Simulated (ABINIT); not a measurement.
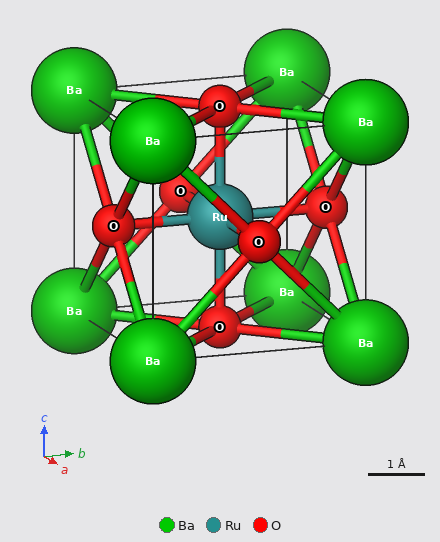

**Figure 1.** The input geometry (ball-and-stick view of the cell of the calculation, seen slightly off an axis). An atom can appear more than once, as a periodic image.

# BaRuO₃: positron calculation (part 1 of 2)

System: BaRuO₃ (Pm-3m, 5 atoms in the cell).
Method: Kohn-Sham DFT of a periodic cell, LDA, JTH PAW LDA v2.0, no spin polarisation (ABINIT 10.8.3).

The structure derives from a Materials Project entry.

What the program printed:
```
.Version 10.8.3 of ABINIT
 DATASET    1 : space group Pm -3 m (#221); Bravais cP (primitive cubic)
================================================================================
 Values of the parameters that define the memory need for DATASET  1.
     intxc =       0    ionmov =       0      iscf =      17    lmnmax =      18
     lnmax =       6     mgfft =      32  mpssoang =       3    mqgrid =    3001
     natom =       5  nloc_mem =       2    nspden =       1   nspinor =       1
    nsppol =       1      nsym =      48    n1xccc =       1    ntypat =       3
    occopt =       3   xclevel =       1
       mpw =        1812          nfft =       32768          nkpt =          10
 PAW method is used; the additional fine FFT grid is defined by:
   mgfftf=        45    nfftf =     91125
================================================================================
================================================================================

 DATASET    2 : space group Pm -3 m (#221); Bravais cP (primitive cubic)
================================================================================
 Values of the parameters that define the memory need for DATASET  2.
     intxc =       0    ionmov =       0      iscf =      17    lmnmax =      18
     lnmax =       6     mgfft =      32  mpssoang =       3    mqgrid =    3001
     natom =       5  nloc_mem =       2    nspden =       1   nspinor =       1
    nsppol =       1      nsym =      48    n1xccc =       1    ntypat =       3
    occopt =       2   xclevel =       1
       mpw =         896          nfft =       32768          nkpt =           1
 PAW method is used; the additional fine FFT grid is defined by:
   mgfftf=        45    nfftf =     91125
================================================================================
================================================================================

--------------------------------------------------------------------------------
------------- Echo of variables that govern the present computation ------------
--------------------------------------------------------------------------------
 -outvars: echo values of preprocessed input variables --------
            acell      7.6792195814E+00  7.6792195814E+00  7.6792195814E+00 Bohr
              amu      1.37327000E+02  1.01070000E+02  1.59994000E+01
             ecut      1.90000000E+01 Hartree
           getden1          0
           getden2          1
              ixc           7
           jdtset        1    2
           kptopt1          1
           kptopt2          0
         kptrlatt        5    0    0      0    5    0      0    0    5
          kptrlen1     3.83960979E+01
          kptrlen2     3.00000000E+01
            natom           5
            nband1         27
            nband2          1
           ndtset           2
            ngfft          32      32      32
          ngfftdg          45      45      45
             nkpt1         10
             nkpt2          1
            nline1          4
            nline2         10
           nnsclo1          0
           nnsclo2          2
            nstep          80
             nsym          48
           ntypat           3
           occopt1          3
           occopt2          2
        optforces1          2
        optforces2          0
        optstress1          1
        optstress2          0
        pawecutdg      3.80000000E+01 Hartree
         positron1          0
         positron2          1
           prtden1          1
           prtden2          0
        prtebands           0
           prteig           0
            prtwf           0
           shiftk1     0.00000000E+00  0.00000000E+00  0.00000000E+00
           shiftk2     5.00000000E-01  5.00000000E-01  5.00000000E-01
          spgroup         221
           toldfe1     0.00000000E+00 Hartree
           toldfe2     1.00000000E-07 Hartree
           tolvrs1     1.00000000E-10
           tolvrs2     0.00000000E+00
           tsmear1     1.83746611E-03 Hartree
           tsmear2     1.00000000E-02 Hartree
            typat      1  2  3  3  3
           useylm           1
           xangst      0.0000000000E+00  0.0000000000E+00  0.0000000000E+00
                       2.0318339986E+00  2.0318339986E+00  2.0318339986E+00
                       0.0000000000E+00  2.0318339986E+00  2.0318339986E+00
                       2.0318339986E+00  0.0000000000E+00  2.0318339986E+00
                       2.0318339986E+00  2.0318339986E+00  0.0000000000E+00
            xcart      0.0000000000E+00  0.0000000000E+00  0.0000000000E+00
                       3.8396097907E+00  3.8396097907E+00  3.8396097907E+00
                       0.0000000000E+00  3.8396097907E+00  3.8396097907E+00
                       3.8396097907E+00  0.0000000000E+00  3.8396097907E+00
                       3.8396097907E+00  3.8396097907E+00  0.0000000000E+00
             xred      0.0000000000E+00  0.0000000000E+00  0.0000000000E+00
                       5.0000000000E-01  5.0000000000E-01  5.0000000000E-01
                       0.0000000000E+00  5.0000000000E-01  5.0000000000E-01
                       5.0000000000E-01  0.0000000000E+00  5.0000000000E-01
                       5.0000000000E-01  5.0000000000E-01  0.0000000000E+00
            znucl       56.00000   44.00000    8.00000

================================================================================

 chkinp: Checking input parameters for consistency, jdtset=   1.

 chkinp: Checking input parameters for consistency, jdtset=   2.

================================================================================
== DATASET  1 ==================================================================

--- !DatasetInfo
iteration_state: {dtset: 1, }
dimensions: {natom: 5, nkpt: 10, mband: 27, nsppol: 1, nspinor: 1, nspden: 1, mpw: 1812, }
cutoff_energies: {ecut:  19.0, pawecutdg:  38.0, }
electrons: {nelect:   4.40000000E+01, charge:   0.00000000E+00, occopt:   3.00000000E+00, tsmear:   1.83746611E-03, }
meta: {optdriver: 0, ionmov: 0, optcell: 0, iscf: 17, paral_kgb: 0, }
...

 Exchange-correlation functional for the present dataset will be:
  LDA: Perdew-Wang 92 LSD fit to Ceperley-Alder data - ixc=7
  J.P.Perdew and Y.Wang, PRB 45, 13244 (1992)

 Real(R)+Recip(G) space primitive vectors, cartesian coordinates (Bohr,Bohr^-1):
 R(1)=  7.6792196  0.0000000  0.0000000  G(1)=  0.1302216  0.0000000  0.0000000
 R(2)=  0.0000000  7.6792196  0.0000000  G(2)=  0.0000000  0.1302216  0.0000000
 R(3)=  0.0000000  0.0000000  7.6792196  G(3)=  0.0000000  0.0000000  0.1302216
 Unit cell volume ucvol=  4.5284675E+02 bohr^3
 Angles (23,13,12)=  9.00000000E+01  9.00000000E+01  9.00000000E+01 degrees

 Coarse grid specifications (used for wave-functions):

 getcut: wavevector=  0.0000  0.0000  0.0000  ngfft=  32  32  32
         ecut(hartree)=     19.000   => boxcut(ratio)=   2.12369

 Fine grid specifications (used for densities):

 getcut: wavevector=  0.0000  0.0000  0.0000  ngfft=  45  45  45
         ecut(hartree)=     38.000   => boxcut(ratio)=   2.06480

--- Pseudopotential description ------------------------------------------------
- pspini: atom type   1  psp file is ./Ba.LDA_PW-JTH.xml
 Pseudopotential format is: paw10
 basis_size (lnmax)=  6 (lmn_size= 18), orbitals=   0   0   1   1   2   2
 Spheres core radius: rc_sph= 2.31518568
 Shapefunction is SIN type: shapef(r)=[sin(pi*r/rshp)/(pi*r/rshp)]**2
 Radius for shape functions =  1.90897922
 Compensation charge density is not taken into account in XC energy/potential

- pspini: atom type   2  psp file is ./Ru.LDA_PW-JTH.xml
 Pseudopotential format is: paw10
 basis_size (lnmax)=  6 (lmn_size= 18), orbitals=   0   0   1   1   2   2
 Spheres core radius: rc_sph= 2.21046734
 Shapefunction is SIN type: shapef(r)=[sin(pi*r/rshp)/(pi*r/rshp)]**2
 Radius for shape functions =  2.00219127
 Compensation charge density is not taken into account in XC energy/potential

- pspini: atom type   3  psp file is ./O.LDA_PW-JTH.xml
 Pseudopotential format is: paw10
 basis_size (lnmax)=  4 (lmn_size=  8), orbitals=   0   0   1   1
 Spheres core radius: rc_sph= 1.41465230
 Shapefunction is SIN type: shapef(r)=[sin(pi*r/rshp)/(pi*r/rshp)]**2
 Radius for shape functions =  1.20231231
 Compensation charge density is not taken into account in XC energy/potential

   4.72424739E+03                                ecore*ucvol(ha*bohr**3)
--------------------------------------------------------------------------------

================================================================================

--- !BeginCycle
iteration_state: {dtset: 1, }
solver: {iscf: 17, nstep: 80, nline: 4, wfoptalg: 10, }
tolerances: {tolvrs: 1.00E-10, }
...

     iter   Etot(hartree)      deltaE(h)  residm     nres2
 ETOT  1  -169.11069377280    -1.691E+02 1.259E+00 4.797E+01
 ETOT  2  -170.56719398380    -1.457E+00 4.159E-02 5.964E+01
 ETOT  3  -170.44810549663     1.191E-01 2.751E-02 4.105E+00
 ETOT  4  -170.46170378845    -1.360E-02 8.654E-03 1.893E+00
 ETOT  5  -170.45767025401     4.034E-03 3.222E-03 7.822E-01
 ETOT  6  -170.45748180308     1.885E-04 5.731E-03 5.229E-01
 ETOT  7  -170.45646031966     1.021E-03 2.181E-03 6.309E-02
 ETOT  8  -170.45640400394     5.632E-05 5.195E-03 6.641E-03
 ETOT  9  -170.45640501266    -1.009E-06 3.471E-03 3.894E-03
 ETOT 10  -170.45639737917     7.633E-06 4.775E-03 3.872E-04
 ETOT 11  -170.45639702429     3.549E-07 2.218E-03 7.731E-06
 ETOT 12  -170.45639703447    -1.017E-08 2.275E-03 2.798E-07
 ETOT 13  -170.45639703524    -7.701E-10 8.235E-04 3.873E-08
 ETOT 14  -170.45639703518     5.565E-11 8.054E-04 1.216E-09
 ETOT 15  -170.45639703518    -4.349E-12 2.870E-04 2.046E-10
 ETOT 16  -170.45639703518     1.933E-12 3.000E-04 1.824E-11

 At SCF step   16       nres2   =  1.82E-11 < tolvrs=  1.00E-10 =>converged.

 Cartesian components of stress tensor (hartree/bohr^3)
  sigma(1 1)=  5.20858394E-04  sigma(3 2)=  0.00000000E+00
  sigma(2 2)=  5.20858394E-04  sigma(3 1)=  0.00000000E+00
  sigma(3 3)=  5.20858394E-04  sigma(2 1)=  0.00000000E+00

--- !ResultsGS
iteration_state: {dtset: 1, }
comment   : Summary of ground state results
lattice_vectors:
- [  7.6792196,   0.0000000,   0.0000000, ]
- [  0.0000000,   7.6792196,   0.0000000, ]
- [  0.0000000,   0.0000000,   7.6792196, ]
lattice_lengths: [   7.67922,    7.67922,    7.67922, ]
lattice_angles: [ 90.000,  90.000,  90.000, ] # degrees, (23, 13, 12)
lattice_volume:   4.5284675E+02
convergence: {deltae:  1.933E-12, res2:  1.824E-11, residm:  3.000E-04, diffor: null, }
etotal    :  -1.70456397E+02
entropy   :   0.00000000E+00
fermie    :   2.16277678E-01
cartesian_stress_tensor: # hartree/bohr^3
- [  5.20858394E-04,   0.00000000E+00,   0.00000000E+00, ]
- [  0.00000000E+00,   5.20858394E-04,   0.00000000E+00, ]
- [  0.00000000E+00,   0.00000000E+00,   5.20858394E-04, ]
pressure_GPa:  -1.5324E+01
xred      :
- [  0.0000E+00,   0.0000E+00,   0.0000E+00, Ba]
- [  5.0000E-01,   5.0000E-01,   5.0000E-01, Ru]
- [  0.0000E+00,   5.0000E-01,   5.0000E-01,  O]
- [  5.0000E-01,   0.0000E+00,   5.0000E-01,  O]
- [  5.0000E-01,   5.0000E-01,   0.0000E+00,  O]
cartesian_forces: # hartree/bohr
- [ -0.00000000E+00,  -0.00000000E+00,  -0.00000000E+00, ]
- [ -0.00000000E+00,  -0.00000000E+00,  -0.00000000E+00, ]
- [ -0.00000000E+00,  -0.00000000E+00,  -0.00000000E+00, ]
- [ -0.00000000E+00,  -0.00000000E+00,  -0.00000000E+00, ]
- [ -0.00000000E+00,  -0.00000000E+00,  -0.00000000E+00, ]
force_length_stats: {min:   0.00000000E+00, max:   0.00000000E+00, mean:   0.00000000E+00, }
...

 Integrated electronic density in atomic spheres:
 ------------------------------------------------
 Atom  Sphere_radius  Integrated_density
    1        2.31519          6.49931337
    2        2.21047         13.53460049
    3        1.41465          4.50878221
    4        1.41465          4.50878221
    5        1.41465          4.50878221

================================================================================

 ----iterations are completed or convergence reached----

 Mean square residual over all n,k,spin=   25.225E-07; max=  29.995E-05
 reduced coordinates (array xred) for    5 atoms
       0.000000000000      0.000000000000      0.000000000000
       0.500000000000      0.500000000000      0.500000000000
       0.000000000000      0.500000000000      0.500000000000
       0.500000000000      0.000000000000      0.500000000000
       0.500000000000      0.500000000000      0.000000000000
 rms dE/dt=  0.0000E+00; max dE/dt=  0.0000E+00; dE/dt below (all hartree)
    1       0.000000000000      0.000000000000      0.000000000000
    2       0.000000000000      0.000000000000      0.000000000000
    3       0.000000000000      0.000000000000      0.000000000000
    4       0.000000000000      0.000000000000      0.000000000000
    5       0.000000000000      0.000000000000      0.000000000000

 cartesian coordinates (angstrom) at end:
    1      0.00000000000000     0.00000000000000     0.00000000000000
    2      2.03183399862006     2.03183399862006     2.03183399862006
    3      0.00000000000000     2.03183399862006     2.03183399862006
    4      2.03183399862006     0.00000000000000     2.03183399862006
    5      2.03183399862006     2.03183399862006     0.00000000000000

 cartesian forces (hartree/bohr) at end:
    1     -0.00000000000000    -0.00000000000000    -0.00000000000000
    2     -0.00000000000000    -0.00000000000000    -0.00000000000000
    3     -0.00000000000000    -0.00000000000000    -0.00000000000000
    4     -0.00000000000000    -0.00000000000000    -0.00000000000000
    5     -0.00000000000000    -0.00000000000000    -0.00000000000000
 frms,max,avg= 0.0000000E+00 0.0000000E+00   0.000E+00  0.000E+00  0.000E+00 h/b
```

Cost: a run of the ABINIT calculation behind this (5 atoms in its input) took 27 s on one thread of Arm Neoverse V1. Command: `abinit run.abi > log 2>&1`. The host was shared with other jobs.
